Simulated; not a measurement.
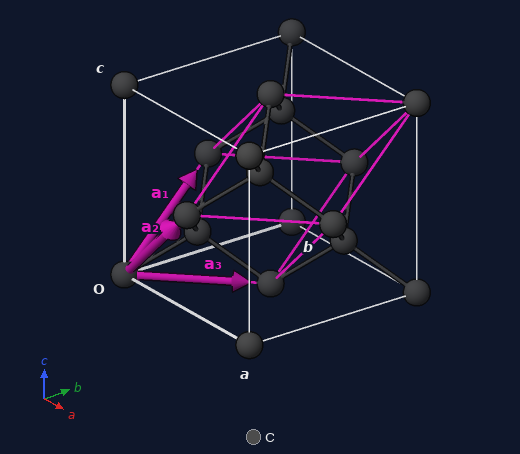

For C, a calculation's input that goes back to an entry of the Crystallography Open Database (an earlier step may have relaxed or displaced it): the conventional cell (thin) and a primitive cell (coloured, vectors a₁, a₂, a₃). Geometry calculated from the standardised cell; symmetry tolerance 0.002 Å.

a = 3.567 Å, b = 3.567 Å, c = 3.567 Å, α = 90.00°, β = 90.00°, γ = 90.00°.

Q: What is the centring, and how are the primitive vectors built?

A: F, face-centred cubic, with lattice points at (0, 0, 0), (1/2, 1/2, 0), (1/2, 0, 1/2), (0, 1/2, 1/2). a₁ = 1/2 b + 1/2 c; a₂ = 1/2 a + 1/2 c; a₃ = 1/2 a + 1/2 b.

Q: Give the primitive cell's size and content.

A: Edges 2.522, 2.522, 2.522 Å; angles 60.00°, 60.00°, 60.00°; volume 11.34 Å³, 1/4 of the conventional cell; 2 of its 8 atoms.

The PBE single point behind this (2 atoms in its input) took 1.2 s (wall time) on one thread (processor not recorded). The program was a development build.
